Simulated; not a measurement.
# TiAl: what the fields show

Input file:

```
crystal:
  lattice:
    - [4.6288307024, 0.0, 0.0]
    - [0.0, 2.8661781508, 0.0]
    - [0.0, 0.0, 4.8917615555]
  atoms:
    - { symbol: Ti, position: [0.25, 0.5, 0.6608759814] }
    - { symbol: Ti, position: [0.75, 0.5, 0.3391240186] }
    - { symbol: Al, position: [0.75, 0.0, 0.8386065055] }
    - { symbol: Al, position: [0.25, 0.0, 0.1613934945] }
basis:
  ecutwfc: 500
kpoints:
  mp_grid: { grid: [10, 16, 10] }
  band_path:
    path:
      - [[0.0, 0.0, 0.0], [0.5, 0.0, 0.0], [0.5, 0.5, 0.0], [0.0, 0.5, 0.0], [0.0, 0.0, 0.0], [0.0, 0.0, 0.5], [0.5, 0.0, 0.5], [0.5, 0.5, 0.5], [0.0, 0.5, 0.5], [0.0, 0.0, 0.5]]
      - [[0.5, 0.0, 0.0], [0.5, 0.0, 0.5]]
      - [[0.0, 0.5, 0.0], [0.0, 0.5, 0.5]]
      - [[0.5, 0.5, 0.0], [0.5, 0.5, 0.5]]
    npoints: 14
hamiltonian:
  xc: r2scan
scf:
  occupations: { method: gaussian, width: 0.1 }
  n_extra_bands: 10
output:
  forces: true
  stress: true
  eigenvalues: true
  populations: true
  dos: { projected: true, de: 0.02, nscf_kmesh: { grid: [12, 20, 12] } }
  bader: true
  write_density: true
  write_potential: true
  elf: true
  volumetric_format: npy
```

Command:

```sh
dft run input.yaml --threads 1 --pin off --max-ram 2560MiB --backend cpu --events-out ev --progress --plain --runs-dir out
```

Below, planes, directions and counts refer to the conventional cell (a = 4.63 Å, b = 2.87 Å, c = 4.89 Å, α = 90.00°, β = 90.00°, γ = 90.00°).

Space group Pmma; a structure taken from a database or generated by program, which may or may not match a known phase; computed without spin polarisation.

All numbers below come from an electronic-structure code, DFT r2SCAN, scalar-relativistic, plane waves, PAW.

In a PAW calculation such maps are meaningful between the atoms, not at the nuclei.

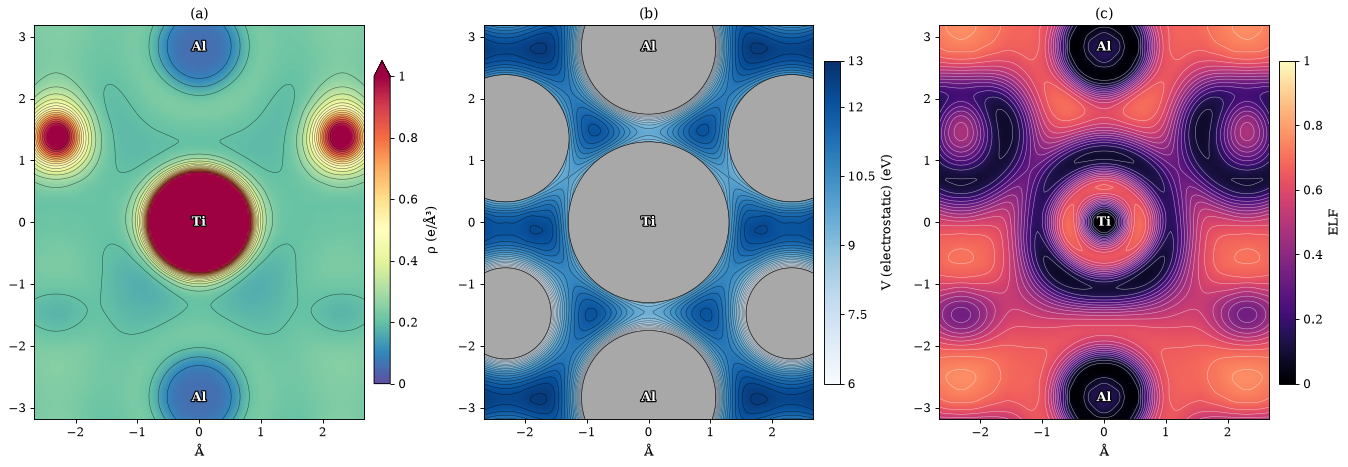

Figure 1. (a) valence electron density; (b) electrostatic potential energy of an electron; (c) ELF on the (011) plane of the conventional cell. Grey discs cover the atomic cores in the potential map.

What does the map show?

The plane passes through Ti and Al nuclei. Atoms just off the plane (Ti, 0.8 Å away and Al, 0.8 Å away) can leave unmarked features too. Ti–Al (2.83 Å): the density is about 0.2 e/Å³ at the midpoint; the ELF is about 0.35 at the midpoint. Between the atoms the lowest density in this plane is 0.17 e/Å³. The features right at Ti lie inside the PAW spheres, where the map follows smoothed inner orbitals and isn't to be read closely. Outside the cores the potential energy rises away from the atoms and is highest about 1.7 Å from the nearest atoms; its zero is arbitrary.

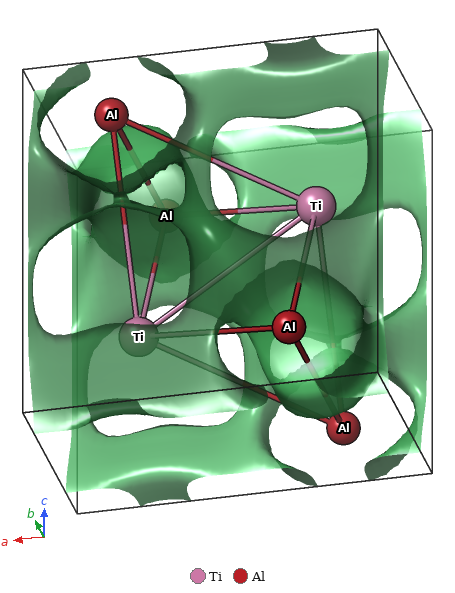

Figure 2. Isosurface of the ELF at 0.6 (green), seen at an oblique angle. Core shells and regions of very low density are left out. Sticks mark near contacts.

Describe the localisation domains.

The surface consists of one network that runs through the whole crystal, counted in one cell of 4 atoms. Any copies at cell faces, edges or corners count once.


Ti–Ti (2.80 Å): the ELF is about 0.25 at the midpoint; no localised pair shows between them. Al–Al (2.80 Å): the ELF peaks at about 0.70 between the atoms.

Does the calculation give a band gap?

It is metallic or semimetallic at this level of theory: no gap opens.

Which way does charge flow, and how much by Bader's partition?

Electrons move from Ti towards Al. Bader charges: Ti +0.72 and Al −0.72 e.

Cost: the r2SCAN single point behind this (4 atoms in its input) took 2.2 min (wall time) on one thread of Intel Xeon at 2.7 GHz, with a peak memory of 1.1 GiB. The host was shared with other jobs. The program was a development build.
